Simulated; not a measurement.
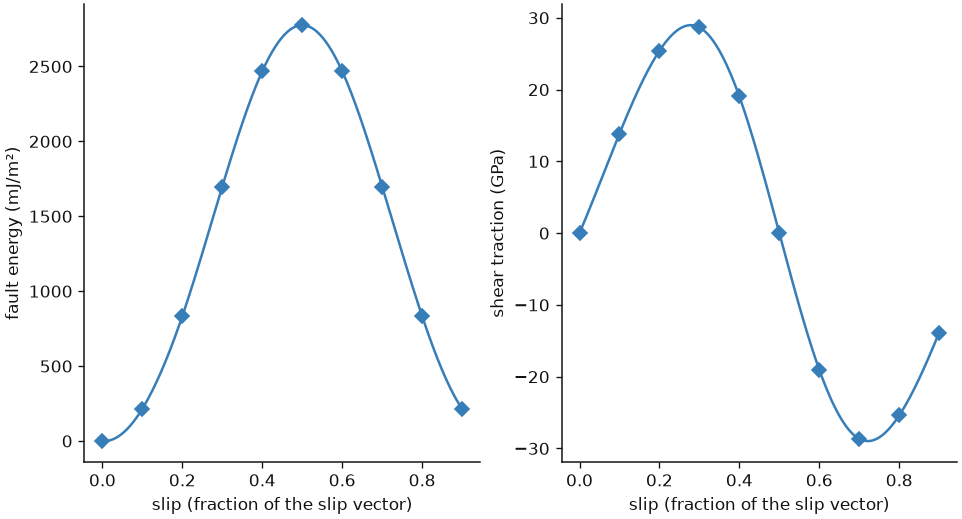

The plot gives the computed fault energy and shear traction against slip for AlN, space group F-43m (No. 216).

Structure:
```xyz
12
Lattice="2.1840 -2.1840 0.0000 2.1840 0.0000 -2.1840 8.7360 8.7360 8.7360" Properties=species:S:1:pos:R:3 pbc="T T T"
Al    3.4577   -0.9103   -0.9103
Al    7.8257    7.8257    7.8257
Al    3.4577    1.2737    1.2737
Al    7.8257    3.4577    3.4577
Al    3.4577    3.4577    3.4577
Al    7.8257    5.6417    5.6417
N     6.7337    2.3657    2.3657
N     6.7337    0.1817    0.1817
N     6.7337    4.5497    4.5497
N    11.1017    6.7337    6.7337
N     6.7337    6.7337    6.7337
N     2.3657    0.1817    0.1817
```

Method: rigid slide of a crystal across a plane by tilting cell vector c, one fault a cell, unrelaxed, by plane-wave density functional theory with PAW datasets, free energies less that of the undisturbed cell; scalar-relativistic. Level: r2SCAN, no spin polarisation.

wave cutoff 500 eV; k mesh 8×8×2; occupations Gaussian; smearing width 0.05 eV; k shift (0, 0, 0) (mesh steps); start as given; height of the cut 0 (fraction of cell vector c); slip vector (1, 0) (multiples of cell vectors a and b).

The points at slip 0.6, 0.7, 0.8 and 0.9 follow from computed ones by symmetry.

**How high is the barrier to slip, and is there a metastable fault?**

The highest fault energy among the points, a lower bound to the barrier to rigid slip along this vector, is 2780 mJ/m² at slip 0.5; no local minimum, hence no metastable fault, shows among the points.

**How does the shear traction vary with slip?**

It goes from 0.00 GPa at slip 0.0 to −13.86 GPa at 0.9, not monotonically, with a high of 28.66 GPa at 0.3 and a low of −28.66 GPa at 0.7.

**What does the calculation give for the spacing at cut?**

1.89 Å.

Limits of the calculation: reference crystal is not relaxed.

Timing: 6 of the runs behind this (r2SCAN single point; inputs of 12 atoms) took 6.3 to 30 s of wall time each (median 23 s), on 2 threads of Arm Neoverse V2. Launch command: `dft run input.yaml --threads 2 --pin off --max-ram 5120MiB --backend cpu --events-out ev --progress --plain --runs-dir out`. The hosts were shared, and the program was a development build.
